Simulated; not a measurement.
Read the following structure.

```yaml
crystal:
  lattice:
    - [3.13868, 0.00000, 0.00000]
    - [-1.56934, 2.71818, 0.00000]
    - [0.00000, 0.00000, 11.88806]
  atoms:
    - { symbol: W, position: [0.33333, 0.66667, 0.75000] }
    - { symbol: W, position: [0.66667, 0.33333, 0.25000] }
    - { symbol: S, position: [0.33333, 0.66667, 0.11740] }
    - { symbol: S, position: [0.66667, 0.33333, 0.61740] }
    - { symbol: S, position: [0.33333, 0.66667, 0.38260] }
    - { symbol: S, position: [0.66667, 0.33333, 0.88260] }
```

Characterise the structure given above.

It has the composition WS₂. It belongs to space group P6_3/mmc (No. 194) and has a primitive hexagonal lattice. Type of structure: 2H molybdenite (MoS₂) type. Counting shared atoms by their share gives 2 W, 4 S, or 6 atoms. Each W atom is coordinated by six S in a trigonal prismatic arrangement at 2.40 Å. S is coordinated by three W in a trigonal pyramidal arrangement at 2.40 Å. Not all metal-metal contacts are counted. The bonds build WS2 layers parallel to (001).

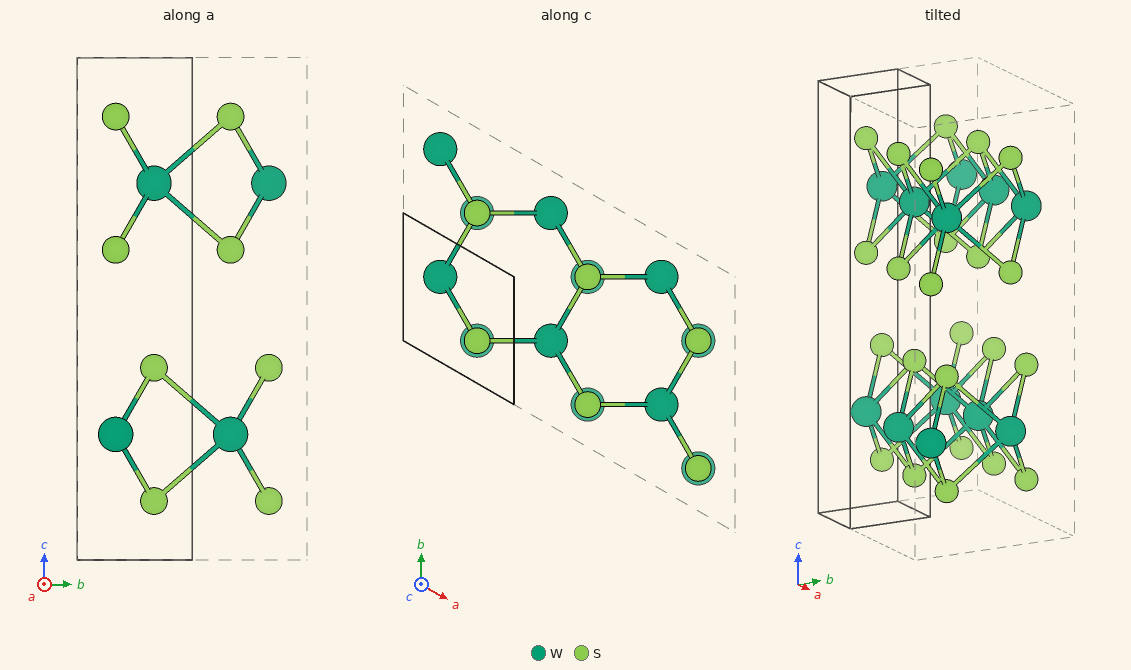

The crystal in a ball-and-stick representation, seen along the a axis, along the c axis and slightly off an axis. The solid box is one conventional unit cell, and 3×2×1 cells are shown.

The structure comes from a structure listed in the Materials Project. It was relaxed at fixed volume with the program, DFT PBE+D3(BJ), scalar-relativistic, plane waves, PAW.

Run time: a run of the PBE+D3(BJ) fixed-volume relaxation behind this (6 atoms in its input) took 44 s (wall time) on one thread of Arm Neoverse V2, with a peak memory of 0.44 GiB. Launch command: `dft run input.yaml --threads 1 --pin off --max-ram 2560MiB --backend cpu --events-out ev --progress --plain --runs-dir out`. The host was shared, and the program was a development build.
